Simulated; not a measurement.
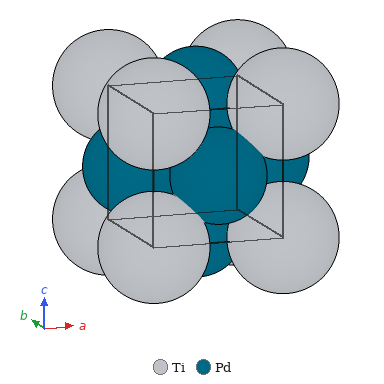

A space-filling picture of a crystal structure, seen slightly off an axis. The lines enclose the conventional unit cell; boundary atoms appear with their images. Cell: a = 3.87 Å, b = 3.87 Å, c = 3.87 Å, α = 90.00°, β = 90.00°, γ = 90.00°.

The structure was taken from a structure as deposited in the Crystallography Open Database. Earlier steps of the study, as a rule a relaxation of our own, may have changed the cell and positions, so they can lie some per cent off the listed ones. The program was used for an electronic-structure calculation on it.

Describe the crystal.

Answer. The compound is TiPd3. The atoms follow space group Pm-3m (No. 221); the Bravais lattice is primitive cubic. Prototype: Cu₃Au (L1₂) type. Content of the cell: 1 Ti, 3 Pd (Z = 1). Ti is surrounded by twelve Pd in a cuboctahedral arrangement at about 2.7 Å. Pd is linked to eight Pd and four Ti in a cuboctahedral arrangement (about 2.7 Å to Pd, 2.7 Å to Ti).

Electronic-structure method: unnamed code, DFT PBEsol, scalar-relativistic, plane waves, PAW. Parameters: plane-wave cutoff 420 eV, a 12×12×12 mesh of k-points, Gaussian smearing of 0.1 eV, no spin polarisation.

What does the calculation say: metal or gapped?

Answer. No gap: in this calculation bands cross the Fermi level.

State the Bader charges by element.

Answer. Ti +1.48 e; Pd -0.49 e.

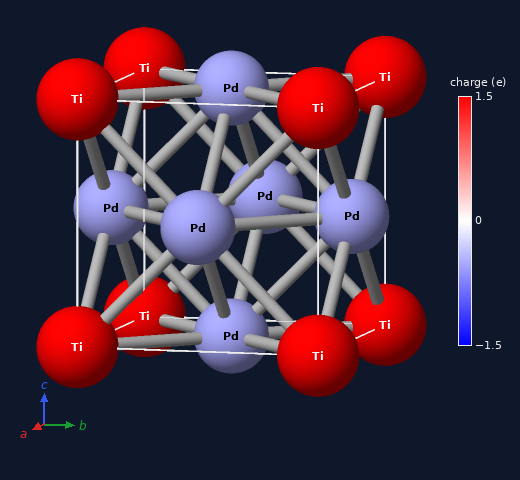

The atoms coloured by those charges. The run's cell of 4 atoms is drawn.

Is this an equilibrium geometry for the method given?

Answer. Yes. All forces vanish to within 0.01 eV/Å. The pressure is 0.0 GPa, close to zero.

Run time: the PBEsol single point behind this (4 atoms in its input) took 49 s of wall time on one thread of Arm Neoverse V2, with a peak memory of 0.54 GiB. Command: `dft run input.yaml --threads 1 --pin off --max-ram 2560MiB --backend cpu --events-out ev --progress --plain --runs-dir out`. The host was shared with other jobs. The program was a development build.
